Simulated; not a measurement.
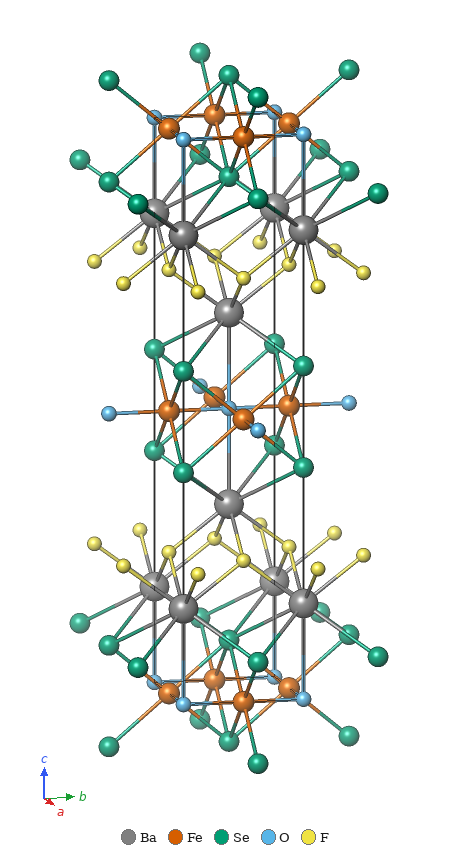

An orthographic ball-and-stick view of the structure, slightly off an axis. The frame is the conventional unit cell; atoms at its boundary are shown with their periodic copies. Some atoms of the next cells are drawn as well.

Edges and angles: a = 4.195 Å, b = 4.195 Å, c = 19.522 Å, α = 90.00°, β = 90.00°, γ = 90.00°.

Treated as bonds: Ba–F up to 3.30 Å, Ba–O up to 3.65 Å, Ba–Se up to 4.22 Å, Fe–O up to 2.57 Å, Fe–Se up to 3.28 Å (cut-off distances).

The composition is Ba$_{2}$Fe$_{2}$Se$_{2}$OF$_{2}$.

> Which of the Bravais lattices applies?

Body-centred tetragonal.

> Space group?

I4/mmm (No. 139), with Ba on 4e, Fe on 4c, Se on 4e, O on 2a and F on 4d.

> What is the coordination of Se?

Each Se has four Ba and four Fe (about 3.3 Å to Ba, 2.7 Å to Fe).

> Describe the environment of the Ba atoms.

Each Ba has four Se, four F and one O (about 3.3 Å to Se, 2.6 Å to F, 3.3 Å to O).

> What kind of network do the bonds form?

With all bonds counted the structure is a three-dimensional framework. Leaving out the bonds to Ba, what remains is Fe2Se2O layers parallel to (001).

The structure was taken from a measured structure from the Crystallography Open Database. Earlier steps of the study may have refined or changed the cell and positions. It was the input of a calculation with the program.

At this level of theory the cell isn't at rest (stretched, at -6 GPa), so its distances can differ from those at equilibrium, the more so the softer the solid.

Time and hardware: the run behind this (9 atoms in its input) took 12 min of wall time on 4 threads of Intel Xeon Platinum 8259CL (Skylake/Cascade Lake), with a peak memory of 5.9 GiB. The command was `dft run input.yaml --threads 4 --pin off --max-ram 16384MiB --backend cpu --events-out ev --progress --plain --runs-dir out`. The host was shared, and the program was a development build.
